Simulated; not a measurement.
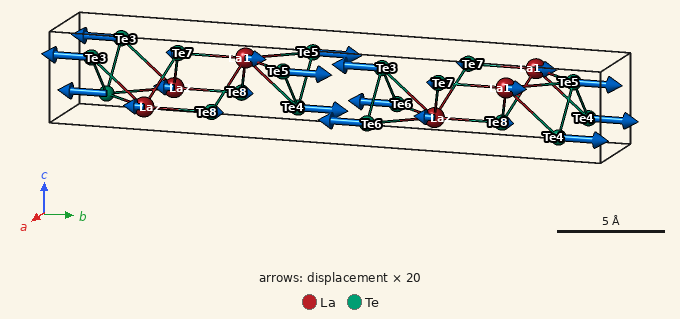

This is a relaxation of a crystal of LaTe₃ (built on the LaTe3-type type). The starting structure is drawn; blue arrows show the displacements (the part carried along by the change of the cell is left out), magnified 20 times.

Style: ball-and-stick. Shown: the conventional cell (2 times the calculation's cell), slightly off an axis. Lengths and directions refer to the drawn axes.

Case: volume 32.462 Å^3/atom.

The calculation used DFT r2SCAN, scalar-relativistic, plane waves, PAW. Set-up: plane-wave cutoff 500 eV; k-point mesh 6 × 6 × 6; occupations gaussian; smearing width 0.05 eV; no spin polarisation; cell relaxed at fixed volume; force threshold 0.04 eV/Å; at most 40 steps.

Question: What did the optimiser do to the structure, and how much energy did it gain?

Answer: The largest moves relative to the cell, 0.13 Å, are those of Te3 and Te4. Te3 goes along −b. Largest moves by element: Te 0.13 Å, La 0.05 Å. The drawn cell changes at constant volume: a 4.370 → 4.411 Å (+0.9 %), b 27.193 → 26.699 Å (−1.8 %), c 4.370 → 4.410 Å (+0.9 %). Among the contacts that change: La1–Te4 3.389 → 3.421 Å, La1–Te8 3.229 → 3.258 Å, Te3–Te6 3.090 → 3.119 Å, La1–Te7 3.338 → 3.360 Å. The space group stays Cmcm (No. 63). The energy falls by 66.0 meV per cell of the calculation in 2 accepted moves (3 points after the start). Largest force component: 0.15 eV/Å at the start, 0.013 eV/Å at the end. Pressure: 2.30 GPa at the start and 0.87 GPa at the end. The SCF was repeated once at an unchanged geometry on a basis and grid sized afresh for the cell, which shifted the energy by less than 0.05 meV per cell of the calculation at most.

A run of the r2SCAN fixed-volume relaxation behind this (8 atoms in its input) took 3.1 min of wall time on 4 threads of Arm Neoverse V1, with a peak memory of 1.8 GiB. The command was `dft run input.yaml --threads 4 --pin off --max-ram 8192MiB --backend cpu --events-out ev --progress --plain --runs-dir out`. The host was shared with other jobs. The program was a development build.
